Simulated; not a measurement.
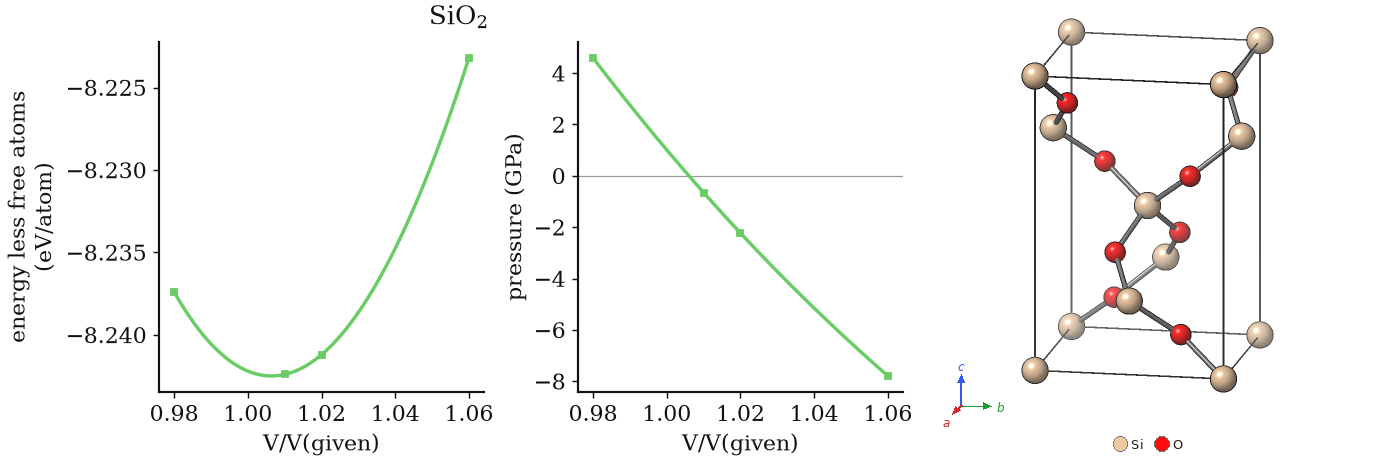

**Figure.** Energy less free atoms and pressure against V/V(given) for SiO₂, space group I-42d (No. 122). The conventional cell is drawn beside the plot.

V(given) is 14.07 Å³/atom.

The energy less free atoms is −8.2374 eV/atom at V/V(given) 0.98 and −8.2232 eV/atom at 1.06; the lowest computed point is at V/V(given) 1.01 (−8.2424 eV/atom). The pressure falls from 4.6 GPa at V/V(given) 0.98 to −7.8 GPa at 1.06, and changes sign near 1.01.

How it was computed, with an electronic-structure code: periodic Kohn-Sham DFT of a crystal at fixed atoms, scaled to the stated factor times the given cell; pressure positive in compression, energy less spherical unpolarised free atoms. Level: PBEsol.

method all-electron LAPW; relativity scalar; k mesh 7×7×7; occupations Fermi–Dirac; smearing width 0.03 eV; basis error target 1 (meV/atom); nucleus Gaussian.

Cell as given: a = 5.029 Å, b = 5.029 Å, c = 5.029 Å, α = 123.66°, β = 123.66°, γ = 83.77°; 6 atoms.

Note: the atomic fractions, and in a volume scan the shape, are frozen while scaling, which makes layered, chain and framework solids too stiff.

Run times: 4 timed runs behind this (inputs of 6 atoms) took 1.8 min of wall time each, on 2 threads of Arm Neoverse V2. Launch command: `dft run input.yaml --threads 2 --pin off --max-ram 8192MiB --backend cpu --events-out ev --progress --plain --runs-dir out`. The hosts were shared, and the program was a development build.
